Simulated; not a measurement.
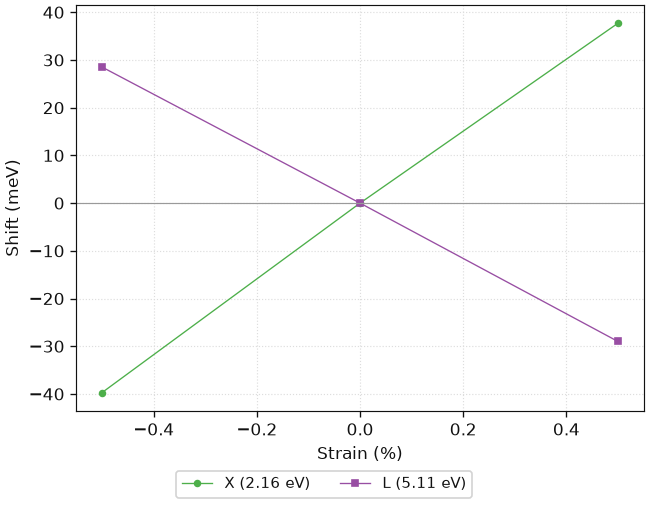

Shifts of the lowest conduction level at the points named, against the centre of the valence top at Γ (unstrained energies in the legend). The lowest empty level at Γ is degenerate or close to the next one, and isn't followed.

System: rocksalt CaS, space group Fm-3m, 2 atoms in the primitive cell, in a cell relaxed beforehand; cubic a = 5.634 Å. Here all lengths are changed by ±0.5 %, and the atoms are carried along without relaxing. Method: PBEsol, built-in PAW set, no spin polarisation, no spin-orbit coupling, 8×8×8 k mesh, 420 eV cutoff.

> How fast does each conduction level move?

For each 1 % of strain: +77 meV at X and −58 meV at L. Over dlnV = 3 % that gives deformation potentials of +2.6 eV at X and −1.9 eV at L, against the valence top.

The PAW data sets were made with another functional. LDA, GGA and most meta-GGA functionals understate gaps.

Run times: 3 timed runs behind this (inputs of 2 atoms) needed 1.1 to 1.2 s of wall time each, on one thread of AMD EPYC 7B13 (Zen 3). The hosts were shared, so the times are rough. The program was a development build.
